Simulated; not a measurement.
**Ga$_{2}$O$_{3}$: band-structure calculation**

- system: Ga$_{2}$O$_{3}$ (C2/m, 10 atoms in the cell)
- method: DFT, r2SCAN+rVV10, plane waves, PAW, no spin polarisation

The structure derives from a Materials Project entry. The geometry comes from this level: r2scan-rvv10.

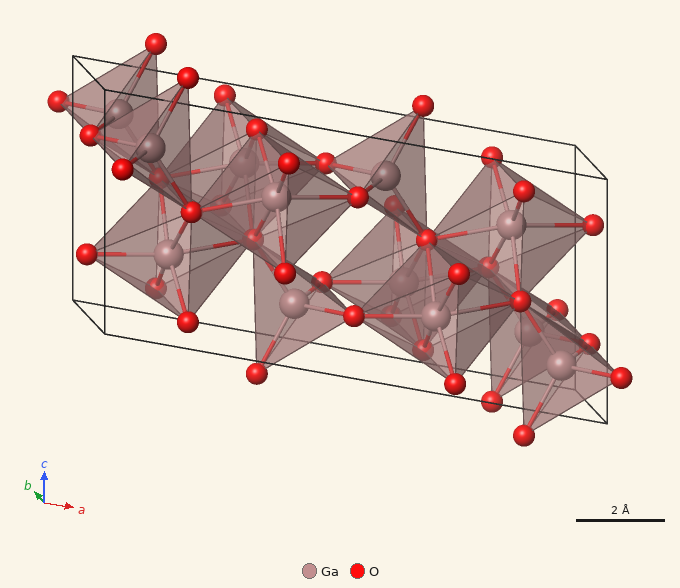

Figure 1. The structure (polyhedral view of the cell 2 times as large as that of the calculation, set on its symmetry axes, seen slightly off an axis; polyhedra are completed across the faces of the cell).

Summary:

- outcome: converged
- space group (tolerance 0.01 Å): C2/m (12)
- electrons treated: 88
- free energy: −18571.7017 eV
- Fermi energy: 9.370 eV
- gap on the k-point mesh: 3.05 eV
- pressure: 0.00 GPa
- largest force (length of the vector): 0.004 eV/Å
- hardware: 4 threads of Intel Xeon @ 2.50GHz (Skylake/Cascade Lake), 32 GiB of memory available, shared host
- wall time: 38 s (CPU time 2.5 min)
- peak memory: 1.3 GiB

Input:
```yaml
crystal:
  lattice:
    - [6.102060201, -1.5162698055, -0.0045555876]
    - [6.102060201, 1.5162698055, -0.0045555876]
    - [-1.3797229313, 0.0, 5.6307793938]
  atoms:
    - { symbol: Ga, position: [0.3411090367, 0.3411090367, 0.6856860959] }
    - { symbol: Ga, position: [0.6588909633, 0.6588909633, 0.3143139041] }
    - { symbol: Ga, position: [0.9090680904, 0.9090680904, 0.2048214114] }
    - { symbol: Ga, position: [0.0909319096, 0.0909319096, 0.7951785886] }
    - { symbol: O, position: [0.503671289, 0.503671289, 0.7445494616] }
    - { symbol: O, position: [0.496328711, 0.496328711, 0.2554505384] }
    - { symbol: O, position: [0.8270219748, 0.8270219748, 0.4375323849] }
    - { symbol: O, position: [0.1729780252, 0.1729780252, 0.5624676151] }
    - { symbol: O, position: [0.1655511179, 0.1655511179, 0.1092313117] }
    - { symbol: O, position: [0.8344488821, 0.8344488821, 0.8907686883] }
kpoints:
  mp_grid: { grid: [10, 10, 6] }
  band_path:
    path:
      - [0.0, 0.0, 0.0]
      - [-0.2663689759, 0.2663689759, 0.0]
      - [-0.7336310241, -0.2663689759, 0.0]
      - [-0.5, -0.5, 0.0]
      - [-0.5, -0.5, 0.5]
      - [-0.7418568867, -0.2581431133, 0.5]
      - [-0.2581431133, 0.2581431133, 0.5]
      - [0.0, 0.0, 0.5]
      - [-0.5, 0.0, 0.5]
    npoints: 1
hamiltonian:
  xc: r2scan
  dispersion: rvv10
scf:
  occupations: { method: fermi_dirac, width: 0.03 }
  n_extra_bands: 6
output:
  forces: true
  stress: true
  eigenvalues: true
```

Launched with:
```bash
dft run input.yaml --threads 4 --pin off --max-ram 4608MiB --backend cpu --events-out ev --progress --plain --runs-dir out
```

Log:
```
basis.fft_grid_basis auto: the FFT boxes are laid along the combinations [[1, -1, 0], [0, 1, 0], [0, 0, 1]] of the cell's own vectors, 3.033, 6.288 and 5.797 Å long. The dense box has 25×54×48 points. Along the cell's own vectors, as sized, it would have 54×54×48, 2.16 times as many. Of the 4 symmetry operations that the crystal satisfies within crystal.symmetry.tolerance (time reversal apart; of a slab, those that keep its plane) the dense box along the cell's own vectors carries 4, and the one as laid loses 2 of those. basis.fft_grid_basis: typed keeps the cell's own vectors: state it where this run's energies or levels are differenced outside the engine with another run's, or held beside a run that keeps those vectors.
scf.n_extra_bands = 6 over 44 filled bands (N_el = 88.0): the run solves 50 bands
Engine: dft, x86_64-unknown-linux-gnu
Pseudopotentials: kind: paw
Pseudopotential: Ga, paw, valence charge 13, recommended cutoff 500 eV (meta_gga), Ga.paw
Pseudopotential: O, paw, valence charge 6, recommended cutoff 500 eV (meta_gga), O.paw
Functional definition: r2SCAN+rVV10
  parameter k0 = 0.174
  parameter k1 = 0.065
  parameter a1 = 4.9479
  exchange = r2scan_x(k0 = k0, k1 = k1, a1 = a1)
  correlation = r2scan_c + rvv10(11.95, 0.0093)
Crystal: 10 atoms, lattice volume = 104.177 Å³
Basis set: ecut = 500 eV, 2659 PW (Γ), FFT grids on a1−a2, a2, a3, exchange–correlation on 100×216×192 points (64 copies of the dense FFT grid, shifted against one another)
Bands: 50, of which v1, the nominal top of the filled ones, is band 44 counted from 1 (43 counted from 0)
Symmetry: 4 space group operations
Space group: C2/m (ITA 12), of the structure as read, at distance tolerance 4.7e-5 Å
k-points: 172 of 600
Non-local potential: Ga, projectors of the file, l = 0: 2, l = 1: 2, l = 2: 3, l = 3: 1
Non-local potential: O, projectors of the file, l = 0: 2, l = 1: 2, l = 2: 1
PAW form: soft (Blöchl's): semilocal exchange-correlation on the pseudo side does not see the compensation charge
rVV10 density: all electrons in the spheres
PAW frozen core: Ga, regenerated for the run's functional (the file was generated under x = pbe(κ = 0.804, μ = 0.2195149727645171), c = pbe(β = 0.06672455060314922))
PAW frozen core: O, regenerated for the run's functional (the file was generated under x = pbe(κ = 0.804, μ = 0.2195149727645171), c = pbe(β = 0.06672455060314922))
PAW one-centre angular grid: Ga, 590 points (default); XC on 160 Gauss nodes
PAW one-centre angular grid: O, 302 points (default); XC on 160 Gauss nodes
Initial density: superposition of atomic densities (neutral atoms: chi_scale 0, normalization atom), corrected by the library's trained network
Initial wavefunctions: pseudopotential atomic-orbital guess
Functional: x = r2scan, c = r2scan + rvv10(b = 11.95, C = 0.0093); τ floored in thin density (d = 2e-4 eV/Å³)
SCF iter   1: F=—  HF=-18571.527985 eV  |F-HF|=—  |Δ(HF+E_count)|=         —  Δρ=1.26e-2  dr2=6.18e-2  dr2_τ=3.81e-1  ethr=1.77e-3  ⟨swp⟩=6.7  Hψ=31903  notcnv=0
preconditioner: auto → Resta (q_TF=auto, 2.653 Å⁻¹)  ε∞=4.8  [insulator: Δε(μ)=3.039 eV  Ē_g=17.538 eV  σ=0.030 eV  W_gap=1.00  n_scr=34 (ndim 8)  ℏωp=34.1 eV  f_vac=0.013  D(μ)=0.00/eV (n_scr^D=0)  ε∞_Penn≈4.8]
SCF iter   2: F=—  HF=-18571.702956 eV  |F-HF|=—  |Δ(HF+E_count)|=   1.75e-1  Δρ=6.43e-3  dr2=2.35e-2  dr2_τ=7.55e-4  ethr=7.03e-5  ⟨swp⟩=3.0  Hψ=19170  notcnv=0  defer=297
SCF iter   3: F=—  HF=-18571.701659 eV  |F-HF|=—  |Δ(HF+E_count)|=   1.30e-3  Δρ=3.59e-3  dr2=4.89e-3  dr2_τ=4.53e-4  ethr=2.67e-5  ⟨swp⟩=2.1  Hψ=12333  notcnv=0  defer=297
SCF iter   4: F=—  HF=-18571.701673 eV  |F-HF|=—  |Δ(HF+E_count)|=   1.33e-5  Δρ=3.97e-4  dr2=1.29e-4  dr2_τ=4.41e-5  ethr=5.56e-6  ⟨swp⟩=2.0  Hψ=14306  notcnv=0  defer=297
SCF iter   5: F=—  HF=-18571.701704 eV  |F-HF|=—  |Δ(HF+E_count)|=   3.14e-5  Δρ=1.67e-4  dr2=1.80e-5  dr2_τ=2.08e-6  ethr=1.47e-7  ⟨swp⟩=2.0  Hψ=15871  notcnv=0  defer=297
SCF iter   6: F=—  HF=-18571.701715 eV  |F-HF|=—  |Δ(HF+E_count)|=   1.08e-5  Δρ=6.92e-5  dr2=4.24e-6  dr2_τ=3.82e-7  ethr=2.04e-8  ⟨swp⟩=2.0  Hψ=15361  notcnv=0  defer=297
SCF iter   7: F=—  HF=-18571.701714 eV  |F-HF|=—  |Δ(HF+E_count)|=   8.29e-7  Δρ=2.99e-5  dr2=8.14e-7  dr2_τ=4.08e-8  ethr=4.82e-9  ⟨swp⟩=2.0  Hψ=15023  notcnv=0  defer=297
SCF iter   8: F=—  HF=-18571.701714 eV  |F-HF|=—  |Δ(HF+E_count)|=   2.08e-9  Δρ=1.41e-5  dr2=1.89e-7  dr2_τ=1.01e-8  ethr=9.25e-10  ⟨swp⟩=2.0  Hψ=15826  notcnv=0  defer=297
SCF iter   9: F=-18571.701714 eV  HF=-18571.701714 eV  |F-HF|=2.78e-8  |Δ(HF+E_count)|=   3.81e-8  Δρ=6.75e-6  dr2=4.25e-8  dr2_τ=1.21e-9  ethr=1.14e-10  ⟨swp⟩=9.5  Hψ=34814  notcnv=0
SCF 1 converged in 9 iterations: F = -18571.701714 eV  dr2 = 4.25e-8
  greatest PAW one-centre occupation: 0.997 electrons in one spin orbital (limit 2), on the Ga atom at site 1 (counted from 0), in its partial waves of l = 2
NSCF: frozen V_eff on 9 k-points
SCF converged after 9 iterations
Free energy (F): -18571.701714 eV
Harris-Foulkes:  -18571.701714 eV  (|F-HF|=2.78e-8)
Internal energy: -18571.701714 eV  (E = F + TS)
E sigma→0 (E₀):  -18571.701714 eV
Fermi energy:    9.370127 eV
--- Per-component energies (eV) ---
  E_band       = -148.894765
  E_kinetic    = 1524.886400
  E_local      = -9085.205658  (includes V_loc(G=0)·N_el)
  E_nonlocal   = 2029.109061
  E_hartree    = 4091.748181
  E_xc         = -678.056907
  E_vxc        = -861.501335  (∫ρ·V_xc dr)
  E_paw        = -9016.607447  (= ΣΔE_a)
  E_vpaw       = -1991.379374  (= ΣTr[D̂ρ^β])
  E_aug_tail   = 0.004538  (compensation charges beyond the density's cutoff)
  E_vtau       = 51.686356  (kinetic-family band-sum trace: ∫τ·v_τ [+ j·A + Jᵃ·Aᵃ] dr)
  E_ewald      = -7434.775956
  E_core_change = -2.803925  (= ΣΔE_core)
  E_smearing   = -0.000000  (= −TS)
  E_closure    = -0.000000  (closes the sum)
  Σ components = -18571.701714   (vs F -18571.701714, Δ=0.00e0)
--- Forces (eV/Å), atoms counted from 1 ---
  atom   1  Ga    -0.00285399    -0.00000000    -0.00294459
  atom   2  Ga     0.00285399     0.00000000     0.00294459
  atom   3  Ga    -0.00192104    -0.00000000    -0.00063324
  atom   4  Ga     0.00192104     0.00000000     0.00063324
  atom   5  O      0.00163458    -0.00000000     0.00076529
  atom   6  O     -0.00163458     0.00000000    -0.00076529
  atom   7  O      0.00097236    -0.00000000    -0.00100792
  atom   8  O     -0.00097236     0.00000000     0.00100792
  atom   9  O     -0.00192081    -0.00000000    -0.00341407
  atom  10  O      0.00192081     0.00000000     0.00341407
  max |Σ_I F_I| component: 4.34e-19 eV/Å
--- Stress (GPa, compression-positive) ---
        0.016482       0.000000       0.007870
        0.000000       0.011572      -0.000000
        0.007877      -0.000000      -0.019722
  P = ⅓ Tr σ = 0.0028 GPa (0.028 kbar)
--- Band table (eV; the first three rows and the last of 172) ---
  k-point 0: bands = ["-12.0820", "-10.9125", "-10.9007", "-10.7707", "-10.3215", "-10.3010", "-5.4045", "-5.3469", "-5.3417", "-5.2872", "-5.1930", "-5.1777", "-5.1713", "-5.1450", "-5.0968", "-4.9636", "-4.9358", "-4.9328", "-4.9270", "-4.9193", "-4.8970", "-4.8948", "-4.8385", "-4.7534", "-4.6194", "-4.5847", "0.7738", "1.8512", "3.0240", "3.5628", "4.2212", "5.1462", "5.1983", "5.5742", "5.8014", "5.9443", "6.1397", "6.2066", "6.8845", "7.1205", "7.1251", "7.3068", "7.5177", "7.7702", "10.8469", "14.2192", "15.2421", "15.4001", "16.3580", "17.3536"]
  k-point 1: bands = ["-12.0332", "-11.0211", "-10.8945", "-10.7273", "-10.3674", "-10.2614", "-5.3958", "-5.3484", "-5.3427", "-5.2858", "-5.2287", "-5.1854", "-5.1615", "-5.1577", "-5.0941", "-4.9656", "-4.9511", "-4.9456", "-4.9420", "-4.9069", "-4.8932", "-4.8837", "-4.8373", "-4.7361", "-4.6914", "-4.4678", "0.8983", "1.9835", "2.8717", "3.6053", "4.2741", "5.1217", "5.3345", "5.5421", "5.7507", "5.8741", "6.0367", "6.2007", "6.7330", "7.1307", "7.1509", "7.2100", "7.4436", "7.5665", "11.3053", "14.3492", "15.2097", "15.4100", "16.2035", "17.4433"]
  k-point 2: bands = ["-11.9075", "-11.2155", "-10.9035", "-10.6638", "-10.4024", "-10.2454", "-5.3736", "-5.3505", "-5.3450", "-5.2971", "-5.2780", "-5.2070", "-5.1691", "-5.1393", "-5.0972", "-4.9700", "-4.9659", "-4.9629", "-4.9575", "-4.9189", "-4.8909", "-4.8544", "-4.8355", "-4.7406", "-4.7010", "-4.3489", "1.2575", "2.2043", "2.5873", "3.5727", "4.4966", "5.1785", "5.2104", "5.5491", "5.7338", "5.7926", "5.9036", "6.2408", "6.4630", "6.6410", "7.1494", "7.1989", "7.3002", "7.5142", "12.2644", "14.1803", "15.1693", "15.6028", "16.2292", "16.7926"]
  k-point 171: bands = ["-11.6804", "-11.2594", "-11.0888", "-10.7333", "-10.4658", "-10.1714", "-5.3893", "-5.3580", "-5.3554", "-5.3487", "-5.2847", "-5.2845", "-5.1525", "-5.1438", "-5.1209", "-5.0880", "-4.9766", "-4.9746", "-4.9571", "-4.9557", "-4.8877", "-4.8712", "-4.8325", "-4.7971", "-4.3341", "-4.1575", "2.0778", "2.3662", "2.5848", "3.1543", "4.1311", "4.5901", "4.8127", "5.0933", "5.3996", "5.5710", "6.0080", "6.5693", "6.9375", "7.0908", "7.1619", "7.2065", "7.2142", "7.7845", "13.7057", "13.7949", "14.8032", "15.1472", "15.5189", "16.1141"]
```

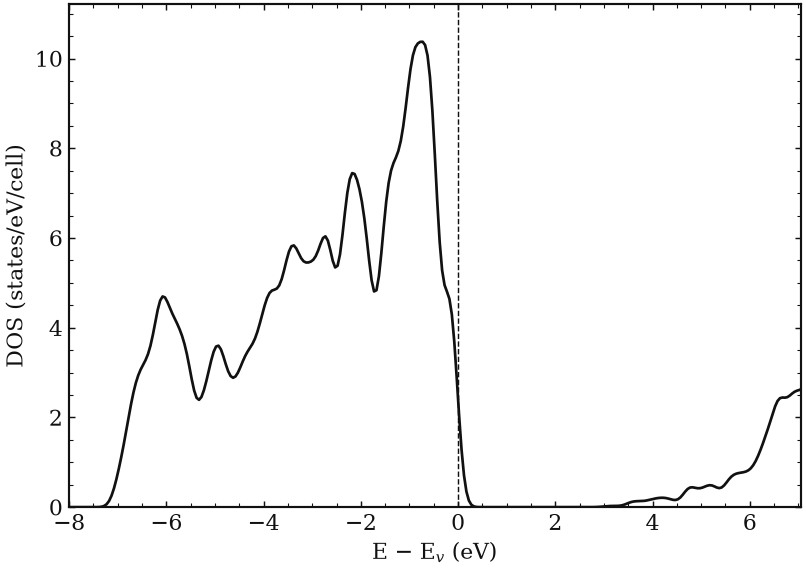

Figure 2. Density of states (the curve is built from the levels of the k mesh with Gaussians 0.3 eV wide, which also blur the band edges), with energies from the valence-band top. There is a gap of 3.05 eV on the k-point mesh. Small ripples come from the finite k-point mesh.
